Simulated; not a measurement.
System: MgS, space group Fm-3m (No. 225).

The given structure:
```xyz
2
Lattice="0.0000 2.6016 2.6016 2.6016 0.0000 2.6016 2.6016 2.6016 0.0000" Properties=species:S:1:pos:R:3 pbc="T T T"
Mg    0.0000    0.0000    0.0000
S     2.6016    2.6016    2.6016
```

Computed with an electronic-structure code: all atoms of one element of a crystal moved along a line, all else fixed, by plane-wave density functional theory with PAW datasets, free energies less that of the undisturbed cell; scalar-relativistic. Level: PBE, no spin polarisation.

- wave cutoff: 420 eV
- k mesh: 8×8×8
- occupations: Gaussian
- smearing width: 0.05 eV
- k shift: (0, 0, 0) (mesh steps)
- start: as given
- moved element: Mg
- direction: (0, −0.7071, −0.7071) (Cartesian unit vector)

The points at displacement −0.375, −0.125, 0.25 and 0.5 follow from computed ones by symmetry.

Predict the energy change and force along the direction (sum over moved atoms) against displacement. The displacement takes the values −0.5000, −0.3750, −0.2500, −0.1250, 0.0000, 0.0625, 0.1250, 0.1875, 0.2500, 0.3125, 0.3750, 0.4375, 0.5000 Å.

The energy rises on both sides of the starting structure, which is therefore the lowest of these points. The energy change is 0.4110 eV/cell at displacement −0.5000 Å and 0.4110 eV/cell at 0.5000 Å; the lowest computed point is at displacement 0.0000 Å (0.0000 eV/cell), in a single well. The force along the direction (sum over moved atoms) falls from 1.86 eV/Å at displacement −0.5000 Å to −1.86 eV/Å at 0.5000 Å, and changes sign near 0.00 Å. The harmonic force constant k (E = k x²/2 near the start) is 2.79 eV/Å².

| displacement (Å) | energy change (eV/cell) | force along the direction (sum over moved atoms) (eV/Å) |
| --- | --- | --- |
| −0.5000 | 0.4110 | 1.86 |
| −0.3750 | 0.2170 | 1.26 |
| −0.2500 | 0.0915 | 0.77 |
| −0.1250 | 0.0221 | 0.36 |
| 0.0000 | 0.0000 | 0.00 |
| 0.0625 | 0.0055 | −0.18 |
| 0.1250 | 0.0221 | −0.36 |
| 0.1875 | 0.0504 | −0.55 |
| 0.2500 | 0.0915 | −0.77 |
| 0.3125 | 0.1465 | −1.00 |
| 0.3750 | 0.2170 | −1.26 |
| 0.4375 | 0.3047 | −1.55 |
| 0.5000 | 0.4110 | −1.86 |

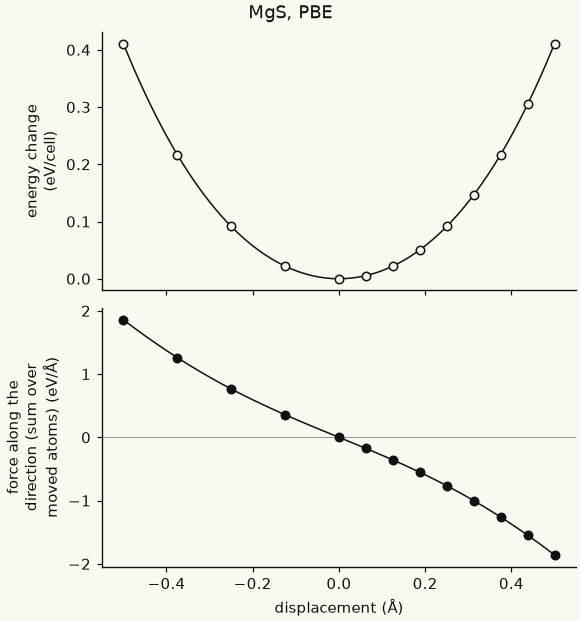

Note: reference crystal is not relaxed.

Cost: 9 of the runs behind this (PBE single point; inputs of 2 atoms) took 1 to 3.9 s of wall time each (median 3 s), on one thread of Arm Neoverse V2 (where recorded). Some hosts were shared, so the times are rough. The program was a development build.
